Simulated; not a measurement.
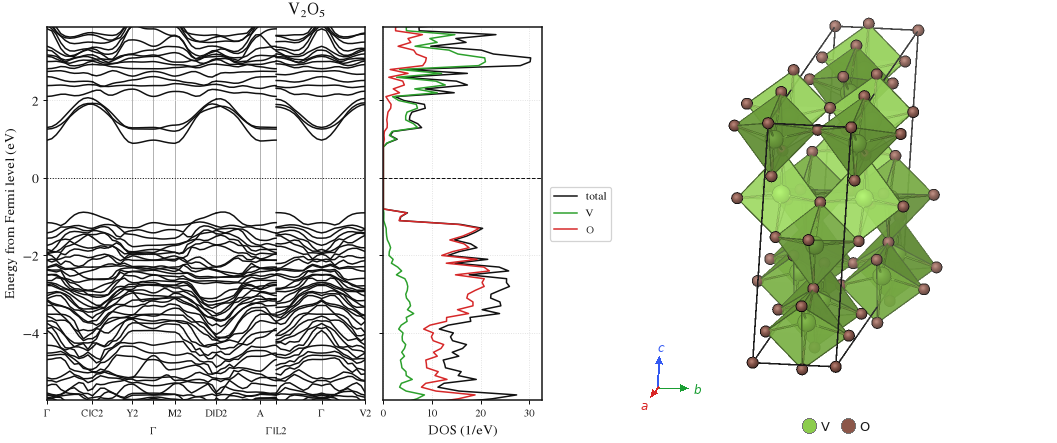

Band structure and density of states, beside the structure. Energies are counted from the Fermi level. The partial curves are projected on Löwdin-orthogonalised atomic shells.

System: V₂O₅, space group C2/m (No. 12), 21 atoms in the cell.

```
V O
1.0
     7.72373   -1.78251    0.02777
     7.72373    1.78251    0.02777
    -3.59380    0.00000    9.49584
V O
6 15
Direct
  0.11706 0.11706 0.11460
  0.88294 0.88294 0.88540
  0.29075 0.29075 0.41398
  0.33985 0.33985 0.11131
  0.66015 0.66015 0.88869
  0.70925 0.70925 0.58602
  0.18253 0.18253 0.94382
  0.11222 0.11222 0.26724
  0.24384 0.24384 0.57439
  0.36371 0.36371 0.92579
  0.26720 0.26720 0.22348
  0.39787 0.39787 0.47915
  0.44039 0.44039 0.22004
  0.55961 0.55961 0.77996
  0.00000 0.00000 0.00000
  0.60213 0.60213 0.52085
  0.73280 0.73280 0.77652
  0.63629 0.63629 0.07421
  0.75616 0.75616 0.42561
  0.88778 0.88778 0.73276
  0.81747 0.81747 0.05618
```

Computed with an electronic-structure code: DFT r2SCAN, scalar-relativistic, plane waves, PAW, no spin polarisation, 8×8×4 k mesh, Gaussian smearing of 0.02 eV.

Is there a gap? Give its size, its kind and where the band edges lie.

The bands leave a gap. The gap along this path is 1.77 eV and indirect, from the valence-band top between D2 and A to the conduction-band bottom at Y2; the smallest direct gap is 2.11 eV, at M2.

How much do the top valence band and the lowest conduction band disperse along the path?

The top valence band spans 0.4 eV and the lowest conduction band 1.0 eV.

Which states form the band edges?

By projected weight, the top eV of the valence band is O almost alone; the bottom eV of the conduction band is V (85 %) and O (15 %).

What are the direct gaps at V2, Γ and Y2?

The direct gaps are 2.80 eV at V2, 2.13 eV at Γ and 2.18 eV at Y2.

Time and hardware: the r2SCAN single point behind this (21 atoms in its input) took 4.7 min of wall time on 4 threads of virtual AMD Turin (Zen 5), with a peak memory of 6.1 GiB. Launch command: `dft run input.yaml --threads 4 --pin off --max-ram 10240MiB --backend cpu --events-out ev --progress --plain --runs-dir out`. The host was shared with other jobs. The program was a development build.
